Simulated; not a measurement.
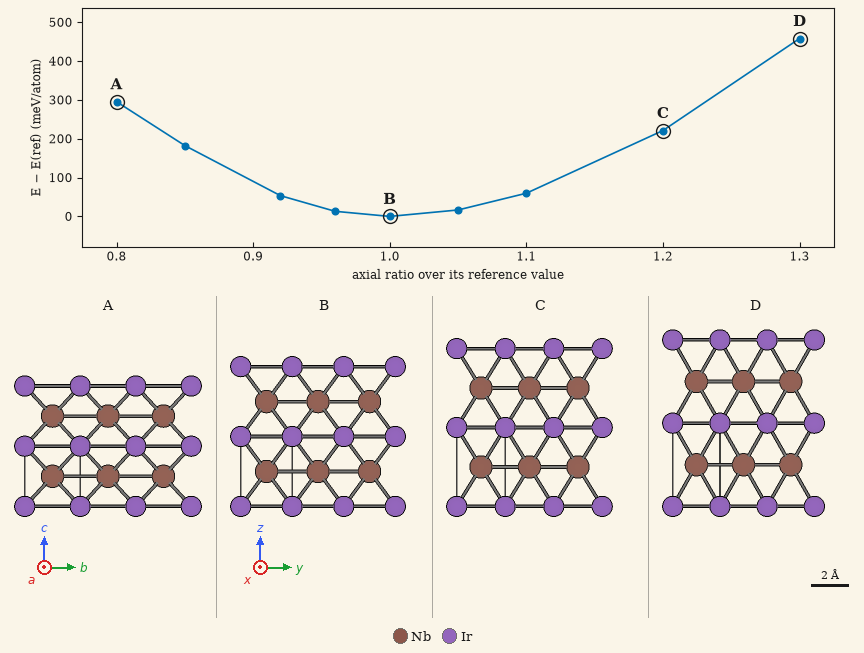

A crystal of NbIr (P4/mmm): the ratio of the cell's length along z to its lengths across, counted as 1 for the reference, is changed at fixed volume (a c/a path), with the atoms kept at their fractional coordinates. x, y and z are the Cartesian axes of the input. The lettered frames are marked on the plot. A ball-and-stick model of the cell of the calculation, repeated 2 × 3 × 2 with one cell outlined, seen along the a axis.

Theory: DFT PBE, scalar-relativistic, plane waves, PAW. Set-up: plane-wave cutoff 420 eV; k-point mesh 18 × 18 × 14; occupations gaussian; smearing width 0.15 eV; no spin polarisation. Energies (free energies at the smearing named) are counted from the cell as listed in its source, which wasn't relaxed.

> Describe the profile.

Of the computed points the lowest is at the relative ratio 1.00, 0 meV/atom. The end points stand at 296 meV/atom (0.80) and 458 meV/atom (1.30). The unrelaxed reference is under a pressure of 6.8 GPa. The distortion keeps the space group P4/mmm. At the relative ratio 1.30 the cell of the drawing goes a 2.848 → 2.610 Å, b 2.848 → 2.610 Å, c 3.863 → 4.601 Å.

Cost: 9 of the runs behind this (PBE single point; inputs of 2 atoms) took 3.2 to 4.4 s of wall time each (median 3.3 s), on one thread (processor not recorded). The program was a development build.
